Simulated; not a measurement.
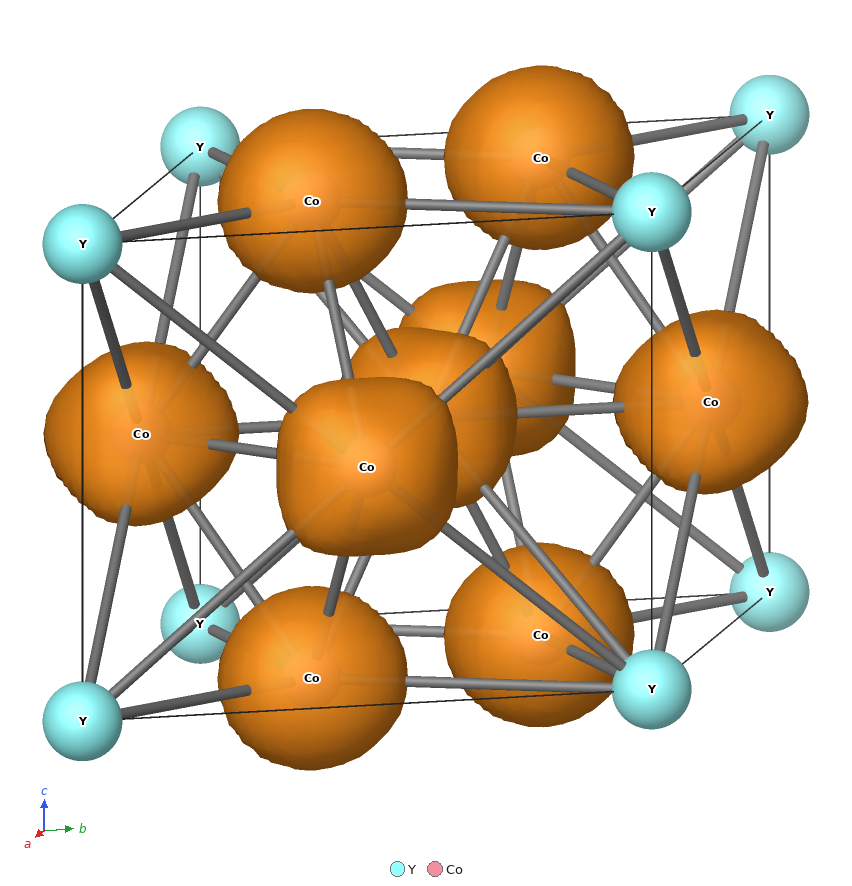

Figure. YCo$_{5}$. Isosurface of the magnetisation density (up minus down) at +0.15 e/Å³ (orange), seen slightly off an axis. Sticks mark near contacts.

Space group P6/mmm; spin-polarised.

Theory: DFT PBEsol, scalar-relativistic, plane waves, PAW.

```
Y Co
1.0
     4.83750    0.00000    0.00000
    -2.41875    4.18940    0.00000
     0.00000    0.00000    3.89680
Y Co
1 5
Direct
  0.00000 0.00000 0.00000
  0.33333 0.66667 0.00000
  0.66667 0.33333 0.00000
  0.50000 0.00000 0.50000
  0.50000 0.50000 0.50000
  0.00000 0.50000 0.50000
```

Q: Where is the spin, and how is it ordered?

A: The largest spin moments sit on Co: +1.5 μB (×5) in one cell of 6 atoms, with smaller moments on other sites: Y (up to −0.16 μB): parallel main moments in this solution. The cell of the calculation (6 atoms) carries 6.9 μB of net spin moment.

Time and hardware: a run of the calculation behind this (6 atoms in its input, 2 SCF iterations) took 4.8 min on one thread of Arm Neoverse V1, with a peak memory of 1.4 GiB. The host was shared, and the program was a development build.
